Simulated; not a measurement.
TiCd: several calculations on one system

## 1. Relaxation

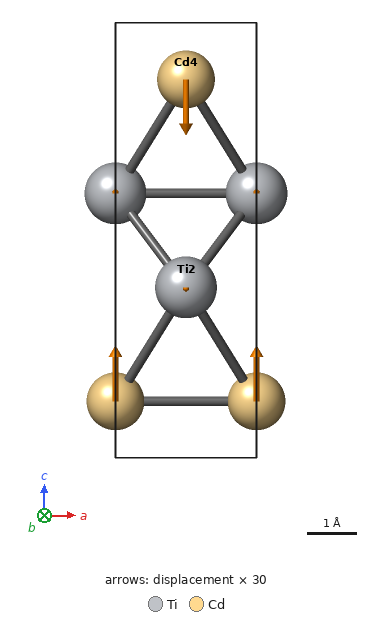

A relaxation of a crystal of TiCd (set up in P4/nmm). The starting structure is drawn; orange arrows show the displacements, 30 times their true length.

The picture is a ball-and-stick view of the cell of the calculation, seen along the b axis.

Case: the database's cell, atoms relaxed.

Computed with DFT PBEsol, scalar-relativistic, plane waves, PAW. Set-up: plane-wave cutoff 420 eV; k-point mesh 14 × 14 × 6; occupations gaussian; smearing width 0.1 eV; no spin polarisation; atoms relaxed in a fixed cell; force threshold 0.01 eV/Å; at most 40 steps.

**Which element moves most?**

Cadmium: up to 0.039 Å, against 0.003 Å for titanium.

**Describe the change and its energy.**

The energy falls by 9.0 meV per cell of the calculation in 3 geometry steps. Largest force component: 0.23 eV/Å at the start, 0.0091 eV/Å at the end. The largest moves, 0.039 Å, are those of Cd atoms. By element the largest moves are Cd 0.039 Å, Ti 0.003 Å. The cell stays as it was. Some distances before and after: Cd–Cd 3.104 → 3.163 Å, Cd–Ti 3.118 → 3.086 Å, Ti–Ti 2.821 → 2.825 Å. The space group stays P4/nmm (No. 129).

## 2. Relaxation

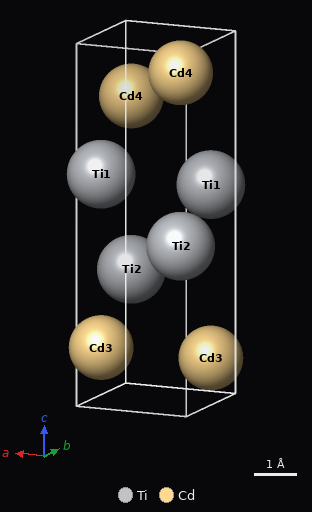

This is the input geometry for a relaxation of crystalline TiCd (set up in P4/nmm). The picture is a spheres-only view of the cell of the calculation, seen from a free direction.

Theory: DFT PBEsol, scalar-relativistic, plane waves, PAW.

Input file:
```yaml
crystal:
  lattice:
    - [2.904, 0.0, 0.0]
    - [0.0, 2.904, 0.0]
    - [0.0, 0.0, 8.954]
  atoms:
    - { symbol: Ti, position: [0.0, 0.5, 0.608] }
    - { symbol: Ti, position: [0.5, 0.0, 0.392] }
    - { symbol: Cd, position: [0.0, 0.5, 0.13] }
    - { symbol: Cd, position: [0.5, 0.0, 0.87] }
basis:
  ecutwfc: 420
kpoints:
  mp_grid: { grid: [14, 14, 6] }
hamiltonian:
  xc: pbesol
scf:
  occupations: { method: gaussian, width: 0.1 }
output:
  forces: true
  stress: true
  eigenvalues: true
relax:
  adjacent_minimum: "off"
  f_tol: 0.005
  max_steps: 80
  cell: { stress_tol: 0.05 }
```

Launched with:
```bash
dft run input.yaml --threads 1 --pin off --max-ram 2560MiB --backend cpu --events-out ev --progress --plain --runs-dir out
```

Question: Predict the outcome.

Answer: The energy falls by 40.2 meV per cell of the calculation in 3 accepted moves (5 points after the start). Largest force component: 0.23 eV/Å at the start, 0.0018 eV/Å at the end. The pressure goes from −3.31 to 0.01 GPa. The line search rejected the trial step at point 1 of the run, counted from 0. At 1 point the geometry stayed and the basis and grid were re-selected for the new cell (energy shift of 0.5 meV per cell of the calculation at most each time). The largest moves relative to the cell, 0.031 Å, are those of Cd3 and Cd4. Cd4 goes along −c. Largest moves by element: Cd 0.031 Å, Ti 0.015 Å. The volume changes by −3.7 %, with a = b 2.904 → 2.857 Å (−1.6 %), c 8.954 → 8.908 Å (−0.5 %). Near-neighbour distances that change, for instance: Ti1–Cd4 3.118 → 3.053 Å, Ti1–Ti1 2.904 → 2.857 Å, Cd3–Cd3 2.904 → 2.857 Å, Cd3–Cd4 3.104 → 3.120 Å. The space group stays P4/nmm (No. 129). Cost: 2.4 min on 1 thread of Arm Neoverse V1, with other jobs on the host, peak memory 0.57 GiB.

After the run, drawn alike:

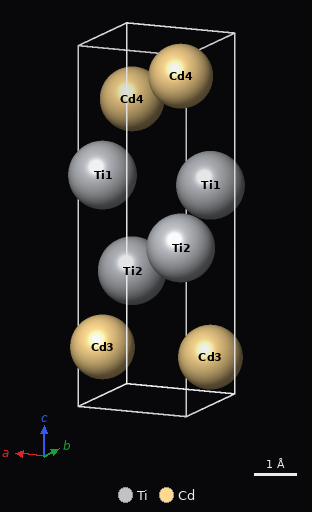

## 3. A change

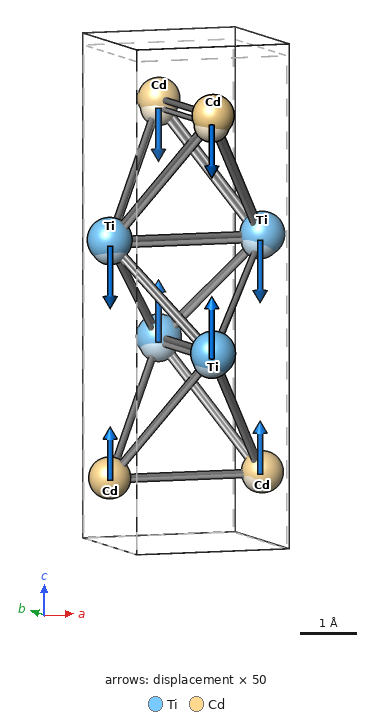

Crystalline TiCd (set up in P4/nmm), drawn pale, and a changed version of it, drawn solid. The blue arrows show how the atoms are displaced (without the part that the change of the cell carries along), magnified 50 times. The picture is a ball-and-stick view of the cell of the calculation, seen slightly off an axis.

Method: DFT PBEsol, scalar-relativistic, plane waves, PAW. (plane-wave cutoff 420 eV; k-point mesh 14 × 14 × 6; occupations gaussian; smearing width 0.1 eV; no spin polarisation)

What was done to the structure, and with what result?

Answer. The volume is changed by +6.0 %. The cell's shape and the atoms are relaxed at that volume. The energy rises by 16.8 meV per atom. The pressure goes from 0.0 to −4.7 GPa. Cell: a = b 2.857 → 2.907 Å (+1.8 %), c 8.908 → 9.120 Å (+2.4 %). Volume +6.0 %. The largest moves relative to the cell, 0.023 Å, are those of Ti atoms. By element the largest moves are Ti 0.023 Å, Cd 0.020 Å. Near-neighbour distances before and after: Cd–Cd 3.120 → 3.216 Å, Cd–Ti 3.053 → 3.119 Å, Ti–Ti 2.857 → 2.907 Å, Cd–Cd 2.857 → 2.907 Å. The space group stays P4/nmm (No. 129).
